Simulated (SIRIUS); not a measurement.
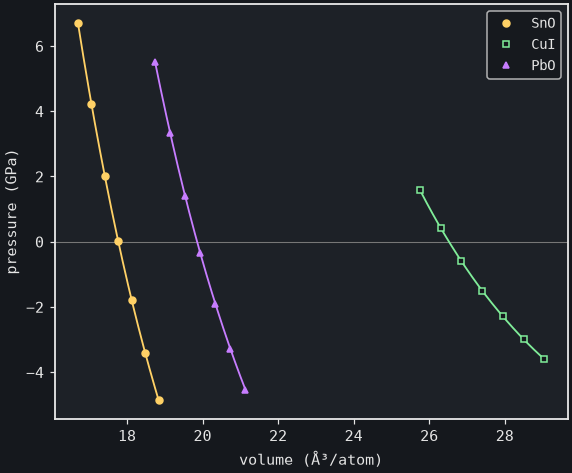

Plotted: pressure against volume, with one curve for each compound, for CuI, PbO and SnO (all in space group P4/nmm (No. 129)).

Method: plane-wave DFT, no spin polarisation; energies at scaled volumes of the given cell, shape and fractions fixed, counted from the fit's minimum, third-order Birch-Murnaghan fit (SIRIUS 7.12.0). Level: PBEsol.

occupations Fermi–Dirac; smearing width 0.05 eV; potentials dojo sr pbesol 0.4.1 standard.

Settings that differ: SnO: density cutoff 4610 eV, wave cutoff 1150 eV, k mesh 7×7×6; CuI: density cutoff 5020 eV, wave cutoff 1250 eV, k mesh 7×7×4; PbO: density cutoff 4610 eV, wave cutoff 1150 eV, k mesh 7×7×6.

Q: Order the curves by fitted equilibrium volume, smallest first.

A: SnO 17.775, PbO 19.861, CuI 26.529 Å³/atom.

Q: Order the curves by fitted bulk modulus, smallest first.

A: CuI 50.0, PbO 83.7, SnO 94.5 GPa.

Limits of the calculation: spin-orbit coupling left out, heavy elements (PbO); the atomic fractions, and in a volume scan the shape, are frozen while scaling, which makes layered, chain and framework solids too stiff.

The computed values:

SnO:
```json
{"volume (Å³/atom)": "16.70", "pressure (GPa)": "6.70"}
{"volume (Å³/atom)": "17.06", "pressure (GPa)": "4.23"}
{"volume (Å³/atom)": "17.41", "pressure (GPa)": "2.01"}
{"volume (Å³/atom)": "17.77", "pressure (GPa)": "0.01"}
{"volume (Å³/atom)": "18.12", "pressure (GPa)": "-1.79"}
{"volume (Å³/atom)": "18.48", "pressure (GPa)": "-3.40"}
{"volume (Å³/atom)": "18.84", "pressure (GPa)": "-4.85"}
```

CuI:
```json
{"volume (Å³/atom)": "25.76", "pressure (GPa)": "1.58"}
{"volume (Å³/atom)": "26.30", "pressure (GPa)": "0.42"}
{"volume (Å³/atom)": "26.85", "pressure (GPa)": "-0.60"}
{"volume (Å³/atom)": "27.40", "pressure (GPa)": "-1.50"}
{"volume (Å³/atom)": "27.95", "pressure (GPa)": "-2.29"}
{"volume (Å³/atom)": "28.50", "pressure (GPa)": "-2.99"}
{"volume (Å³/atom)": "29.05", "pressure (GPa)": "-3.60"}
```

PbO:
```json
{"volume (Å³/atom)": "18.74", "pressure (GPa)": "5.51"}
{"volume (Å³/atom)": "19.14", "pressure (GPa)": "3.34"}
{"volume (Å³/atom)": "19.54", "pressure (GPa)": "1.39"}
{"volume (Å³/atom)": "19.94", "pressure (GPa)": "-0.35"}
{"volume (Å³/atom)": "20.34", "pressure (GPa)": "-1.90"}
{"volume (Å³/atom)": "20.74", "pressure (GPa)": "-3.29"}
{"volume (Å³/atom)": "21.14", "pressure (GPa)": "-4.54"}
```

Cost: 3 timed runs behind this (PBEsol equation of state; inputs of 4 atoms) took 5 to 7.6 min of wall time each, on 4 threads of Intel Xeon 6975P-C (Granite Rapids) or Intel Xeon Platinum 8488C (Sapphire Rapids). The hosts were shared with other jobs.
